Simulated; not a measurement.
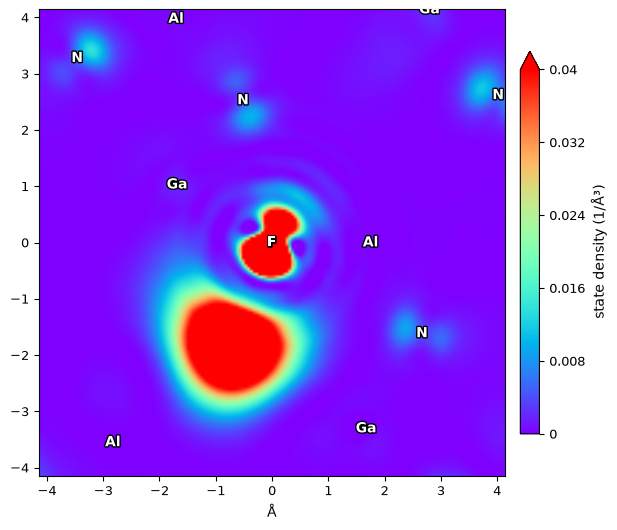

*F on a nitrogen site in AlGa3N4 (64-site supercell, relaxed). Density of the Kohn–Sham states between −1.05 and −0.67 eV from the Fermi level (set midway between the highest filled and lowest empty level), scaled to one electron: a map on a plane through the defect site (centre) and two of its neighbours; periodic copies of the defect may show near the edges.*

Host space group Pm; k mesh 2×2×1, Gaussian smearing of 0.05 eV; spin-polarised. The F atom has relaxed 0.8 Å away from where it was put; distances are from its end position. The host cell comes from a database of computed structures, not from a measurement. Periodic copies of the defect are only 8.2 Å apart, so its states may overlap. The defect started at one place with small seeded moments; other sites and spin states weren't tried.

The calculation used DFT PBE, scalar-relativistic, plane waves, PAW.

Core electrons are frozen (PAW), so the fields are smoothed inside the atomic spheres.

Describe this state.

The summed density of these states is localised: about 80 % of it stands above the even share that like atoms far from the site hold, and about 10 % lies on the three atoms within 2.1 Å of the site, out of 64. The largest shares are on two Ga atoms 2.5 Å from the site (40 % together), the F atom at the site (10 %), two N atoms 4.0 Å from the site (15 % together) and two N atoms 3.8 Å from the site (15 % together).
- Shares are sums over atomic cells sized by the Bader volumes.
- Projected on a minimal set of atomic orbitals, a measure other than the cells, its character is Ga 4p (35 %), N 2p (35 %) and Ga 4s (15 %).
- The window holds 2 spin-orbitals, filled.
- The perfect supercell's gap on this k mesh is 2.4 eV (semilocal functionals narrow gaps, and a coarse mesh can miss the band edges).

Run times: 4 timed runs behind this (inputs of 64 atoms) took 5.8 s to 2.1 min of wall time each, on 8 threads of Intel Xeon 6975P-C (Granite Rapids). Launch command: `dft run input.yaml --threads 8 --pin off --max-ram 16384MiB --backend cpu --events-out ev --progress --plain --runs-dir out`. The machines were shared, and the program was a development build.
